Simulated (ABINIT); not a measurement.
MoTe2: optical-spectrum calculation (part 1 of 2)

System: MoTe2 (3 atoms in the cell).
Method: Kohn-Sham DFT of a periodic cell, LDA, PseudoDojo NC SR LDA v0.4.1 standard, no spin polarisation (ABINIT 10.8.3).

The structure derives from a Materials Project entry.

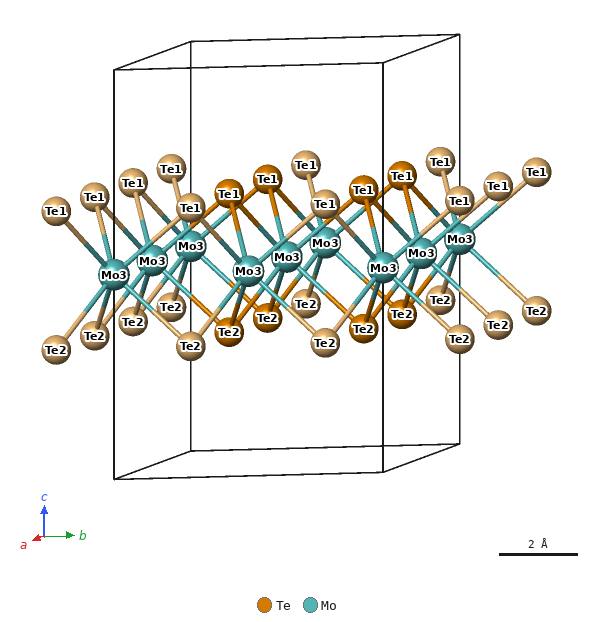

The structure as given in the input (ball-and-stick view of the 2 × 2 repeat of the cell, with the vacuum cut short, seen slightly off an axis; neighbours outside the cell are drawn fainter; atoms are numbered from 1 in the order of the input). An atom can appear more than once, as a periodic image. Near neighbours in the periodic cell (some may lie outside the picture): Te has 3 Mo at 2.73 Å; Mo has 6 Te at 2.73 Å.

**Results in brief**

| quantity | value |
| --- | --- |
| outcome | converged |
| space group (tolerance 0.01 Å) | P-6m2 (187) |
| electrons treated | 46 |
| free energy | −7609.8300 eV |
| Fermi energy | −0.312 eV |
| pressure | −1.78 GPa |
| largest force (length of the vector) | 0.365 eV/Å |
| hardware | 4 threads of Arm Neoverse V2, 24 GiB of memory available, shared host |

**Remarks**

Further notes kept with the run: Slow version without MPI-IO support. Processors send data to master.

**Input**
```
# Datasets
ndtset 3

# Pseudopotentials
pp_dirpath "./"
pseudos "Te.upf, Mo.upf"

# Structure
acell 3*1.0
rprim
     6.7278649584     0.0000000000     0.0000000000
    -3.3639324792     5.8265019672     0.0000000000
     0.0000000000     0.0000000000    33.1156698719
ntypat 2
znucl 52 42
natom 3
typat 1 1 2
xred
            1/3            2/3   0.1021445500
            1/3            2/3   0.8978554500
            0.0            0.0            0.0

# Plane-wave basis
ecut 35.0

# k points
ngkpt 10 10 2
nshiftk 1
shiftk 0.0 0.0 0.5
istwfk *1

# Exchange and correlation
ixc 7

# Bands and occupations
occopt 1

# SCF cycle
nstep 80
diemac 6.0

# Output
iomode 3
prteig 0
prtebands 0

# Dataset 1: ground state
nband1 23
tolvrs1 1.0e-12
prtden1 1
prtwf1 0
kptopt1 1

# Dataset 2: empty bands at fixed density
iscf2 -2
getden2 1
nband2 33
nbdbuf2 4
tolwfr2 1.0e-12
nstep2 120
prtden2 0
kptopt2 1

# Dataset 3: wave functions and velocity matrix elements in the full zone
optdriver3 8
wfk_task3 "wfk_optics_fullbz"
getwfk3 2
nband3 29
kptopt3 1
prtevk3 1
inclvkb3 2
```

**File optic.abi**
```
&FILES
 ddkfile_1 = 'runo_DS3_1_EVK.nc',
 ddkfile_2 = 'runo_DS3_2_EVK.nc',
 ddkfile_3 = 'runo_DS3_3_EVK.nc',
 wfkfile = 'runo_DS3_WFK.nc'
/
&PARAMETERS
 broadening = 0.003675,
 domega = 0.002,
 maxomega = 0.8,
 scissor = 0.000000,
 tolerance = 0.002
/
&COMPUTATIONS
 num_lin_comp = 2,
 lin_comp = 11,33,
 num_nonlin_comp = 2,
 nonlin_comp = 333,311
/
```

Launch command:
```bash
mpirun --bind-to none -np 4 abinit run.abi > log 2>&1
optic optic.abi > optic.log 2>&1
```

**Log**
```
.Version 10.8.3 of ABINIT
 DATASET    1 : space group P-6 m 2 (#187); Bravais hP (primitive hexag.)
================================================================================
 Values of the parameters that define the memory need for DATASET  1.
     intxc =       0    ionmov =       0      iscf =       7    lmnmax =       6
     lnmax =       6     mgfft =     180  mpssoang =       3    mqgrid =    8820
     natom =       3  nloc_mem =       1    nspden =       1   nspinor =       1
    nsppol =       1      nsym =      12    n1xccc =    2501    ntypat =       2
    occopt =       1   xclevel =       1
       mpw =       12897          nfft =      233280          nkpt =          14
================================================================================
================================================================================

 DATASET    2 : space group P-6 m 2 (#187); Bravais hP (primitive hexag.)
================================================================================
 Values of the parameters that define the memory need for DATASET  2.
     intxc =       0    ionmov =       0      iscf =      -2    lmnmax =       6
     lnmax =       6     mgfft =     180  mpssoang =       3    mqgrid =    8820
     natom =       3  nloc_mem =       1    nspden =       1   nspinor =       1
    nsppol =       1      nsym =      12    n1xccc =    2501    ntypat =       2
    occopt =       1   xclevel =       1
       mpw =       12897          nfft =      233280          nkpt =          14
================================================================================
================================================================================

 DATASET    3 : space group P-6 m 2 (#187); Bravais hP (primitive hexag.)
================================================================================
 Values of the parameters that define the memory need for DATASET  3.
     intxc =       0    ionmov =       0      iscf =       7    lmnmax =       6
     lnmax =       6     mgfft =     180  mpssoang =       3    mqgrid =    8820
     natom =       3  nloc_mem =       1    nspden =       1   nspinor =       1
    nsppol =       1      nsym =      12    n1xccc =    2501    ntypat =       2
    occopt =       1   xclevel =       1
       mpw =       12897          nfft =      233280          nkpt =          14
================================================================================
================================================================================

--------------------------------------------------------------------------------
------------- Echo of variables that govern the present computation ------------
--------------------------------------------------------------------------------
 -outvars: echo values of preprocessed input variables --------
            acell      1.0000000000E+00  1.0000000000E+00  1.0000000000E+00 Bohr
              amu      1.27600000E+02  9.59400000E+01
           diemac      6.00000000E+00
             ecut      3.50000000E+01 Hartree
           getden1          0
           getden2          1
           getden3          0
           getwfk1          0
           getwfk2          0
           getwfk3          2
             iscf1          7
             iscf2         -2
             iscf3          7
              ixc           7
           jdtset        1    2    3
         kptrlatt       10    0    0      0   10    0      0    0    2
          kptrlen      6.72786496E+01
            natom           3
            nband1         23
            nband2         33
            nband3         29
           nbdbuf1          0
           nbdbuf2          4
           nbdbuf3          0
           ndtset           3
            ngfft          36      36     180
             nkpt          14
            nstep1         80
            nstep2        120
            nstep3         80
             nsym          12
           ntypat           2
        optdriver1          0
        optdriver2          0
        optdriver3          8
           prtden1          1
           prtden2          0
           prtden3          1
        prtebands           0
           prteig           0
           prtevk1          0
           prtevk2          0
           prtevk3          1
            prtwf1          0
            prtwf2          1
            prtwf3          1
            rprim      6.7278649584E+00  0.0000000000E+00  0.0000000000E+00
                      -3.3639324792E+00  5.8265019672E+00  0.0000000000E+00
                       0.0000000000E+00  0.0000000000E+00  3.3115669872E+01
           shiftk      0.00000000E+00  0.00000000E+00  5.00000000E-01
          spgroup         187
           tolvrs1     1.00000000E-12
           tolvrs2     0.00000000E+00
           tolvrs3     0.00000000E+00
           tolwfr1     0.00000000E+00
           tolwfr2     1.00000000E-12
           tolwfr3     0.00000000E+00
            typat      1  1  2
         wfk_task1          0
         wfk_task2          0
         wfk_task3          7
           xangst      5.3421118249E-17  2.0555013722E+00  1.7899869990E+00
                       5.3421118249E-17  2.0555013722E+00  1.5734070809E+01
                       0.0000000000E+00  0.0000000000E+00  0.0000000000E+00
            xcart      1.0095128283E-16  3.8843346448E+00  3.3825851970E+00
                       1.0095128283E-16  3.8843346448E+00  2.9733084675E+01
                       0.0000000000E+00  0.0000000000E+00  0.0000000000E+00
             xred      3.3333333333E-01  6.6666666667E-01  1.0214455000E-01
                       3.3333333333E-01  6.6666666667E-01  8.9785545000E-01
                       0.0000000000E+00  0.0000000000E+00  0.0000000000E+00
            znucl       52.00000   42.00000

================================================================================

 chkinp: Checking input parameters for consistency, jdtset=   1.

 chkinp: Checking input parameters for consistency, jdtset=   2.

 chkinp: Checking input parameters for consistency, jdtset=   3.

================================================================================
== DATASET  1 ==================================================================

--- !DatasetInfo
iteration_state: {dtset: 1, }
dimensions: {natom: 3, nkpt: 14, mband: 23, nsppol: 1, nspinor: 1, nspden: 1, mpw: 12897, }
cutoff_energies: {ecut:  35.0, pawecutdg:  -1.0, }
electrons: {nelect:   4.60000000E+01, charge:   0.00000000E+00, occopt:   1.00000000E+00, tsmear:   1.00000000E-02, }
meta: {optdriver: 0, ionmov: 0, optcell: 0, iscf: 7, paral_kgb: 0, }
...

 Exchange-correlation functional for the present dataset will be:
  LDA: Perdew-Wang 92 LSD fit to Ceperley-Alder data - ixc=7
  J.P.Perdew and Y.Wang, PRB 45, 13244 (1992)

 Real(R)+Recip(G) space primitive vectors, cartesian coordinates (Bohr,Bohr^-1):
 R(1)=  6.7278650  0.0000000  0.0000000  G(1)=  0.1486356  0.0858148  0.0000000
 R(2)= -3.3639325  5.8265020  0.0000000  G(2)=  0.0000000  0.1716296  0.0000000
 R(3)=  0.0000000  0.0000000 33.1156699  G(3)=  0.0000000  0.0000000  0.0301972
 Unit cell volume ucvol=  1.2981316E+03 bohr^3
 Angles (23,13,12)=  9.00000000E+01  9.00000000E+01  1.20000000E+02 degrees

 getcut: wavevector=  0.0000  0.0000  0.0000  ngfft=  36  36 180
         ecut(hartree)=     35.000   => boxcut(ratio)=   2.00921

--- Pseudopotential description ------------------------------------------------
- pspini: atom type   1  psp file is ./Te.upf
  52.00000  16.00000  180309                  znucl, zion, pspdat
12 -1012 2 -1 1278                            pspcod,pspxc,lmax,lloc,mmax
     nproj     2     2     2

- pspini: atom type   2  psp file is ./Mo.upf
  42.00000  14.00000  180309                  znucl, zion, pspdat
12 -1012 2 -1 1602                            pspcod,pspxc,lmax,lloc,mmax
     nproj     2     2     2

   4.05643625E+03                                ecore*ucvol(ha*bohr**3)
--------------------------------------------------------------------------------

================================================================================

--- !BeginCycle
iteration_state: {dtset: 1, }
solver: {iscf: 7, nstep: 80, nline: 4, wfoptalg: 0, }
tolerances: {tolvrs: 1.00E-12, }
...
```
